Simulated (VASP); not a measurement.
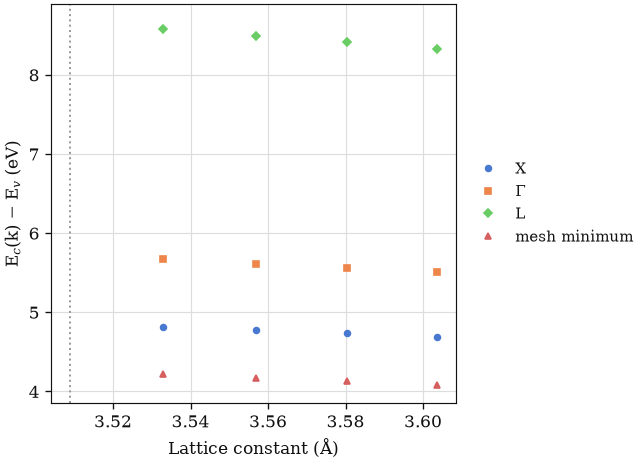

Lowest conduction level at each named k point, counted from the valence-band top at Γ, and the lowest one over the whole k mesh (the mesh minimum, which lies off these points). One run is left out (dotted line).

System: diamond-type C, space group Fd-3m, 2 atoms in the primitive cell. The cell is scaled uniformly. Level of theory: PBE with D3(BJ) dispersion, VASP PAW PBE potentials, release 64 (C), no spin polarisation, no spin-orbit coupling, 12×12×12 k mesh, 520 eV cutoff; code VASP.

| cell | X (eV) | Γ (eV) | L (eV) | mesh minimum (eV) | pressure (GPa) |
| --- | --- | --- | --- | --- | --- |
| a = 3.533 Å | 4.82 | 5.67 | 8.58 | 4.22 | 10.1 |
| a = 3.557 Å | 4.78 | 5.61 | 8.49 | 4.17 | 0.7 |
| a = 3.580 Å | 4.73 | 5.56 | 8.41 | 4.13 | −7.8 |
| a = 3.604 Å | 4.69 | 5.50 | 8.33 | 4.08 | −15.5 |

> Fill in the row for a = 3.509 Å.

Fits through the other points against the logarithm of the volume give 4.86 eV at X, 5.72 eV at Γ, 8.67 eV at L and 4.27 eV at the mesh minimum (straight lines). The run itself gives 4.86, 5.73, 8.66 and 4.27 eV, within 0.01 eV of the estimates.

LDA, GGA and most meta-GGA functionals understate gaps. At ambient pressure diamond is metastable; the stable form of carbon is graphite. The lowest empty level at Γ is threefold here, not the s-like one.

Cost: 5 timed runs behind this (PBE+D3(BJ) equation of state; inputs of 2 atoms) took 3.8 to 4.6 s of wall time each (median 4.5 s), on one MPI rank of AMD EPYC 9R45 (Zen 5). Launch command: `mpirun -np 1 vasp_std > vasp.out`. The hosts were shared with other jobs.
